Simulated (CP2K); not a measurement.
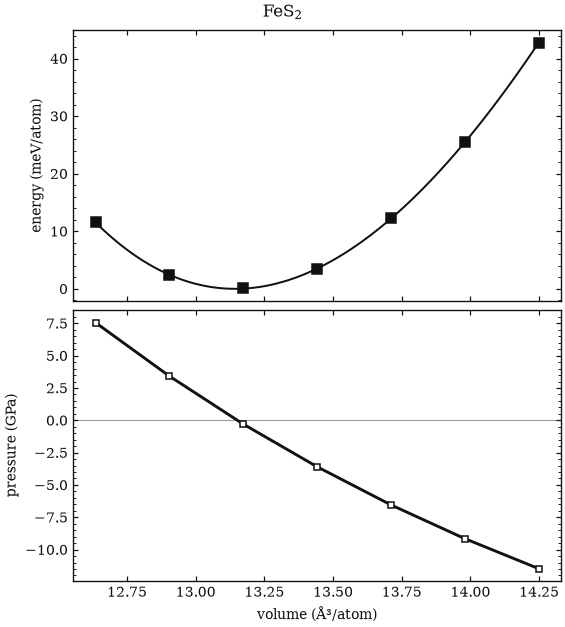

The figure shows the energy and pressure against volume for FeS₂, space group Pnnm (No. 58).

Cell as given: a = 4.440 Å, b = 5.390 Å, c = 3.370 Å, α = 90.00°, β = 90.00°, γ = 90.00°; 6 atoms.

How it was computed, with CP2K 2026.2: DFT in Gaussian orbitals with a plane-wave density, collinear spins; energies at scaled volumes of the given cell, shape and fractions fixed, counted from the fit's minimum, third-order Birch-Murnaghan fit. Level: PBEsol, collinear spin.

- k mesh: 6×5×8
- occupations: Fermi–Dirac
- smearing width: 0.05 eV
- potentials: GTH PBE with UZH TZVP basis
- density cutoff: 6803 eV
- program settings: ngrids 4, basis sets Fe TZVP-MOLOPT-PBE-GTH-q16, basis sets S TZVP-MOLOPT-PBE-GTH-q6, cutoff ry 500 Ry, rel cutoff ry 60 Ry

Tabulate the plotted points.

```tsv
volume (Å³/atom)	energy (meV/atom)	pressure (GPa)
12.64	11.54	7.56
12.90	2.40	3.42
13.17	0.13	-0.29
13.44	3.43	-3.59
13.71	12.23	-6.54
13.98	25.43	-9.15
14.25	42.74	-11.47
```

Limits of the calculation: the atomic fractions, and in a volume scan the shape, are frozen while scaling, which makes layered, chain and framework solids too stiff.

Run time: the PBEsol equation of state behind this (6 atoms in its input) needed 4.5 min on 4 threads of Arm Neoverse V2. The host was shared with other jobs, which can slow a run.
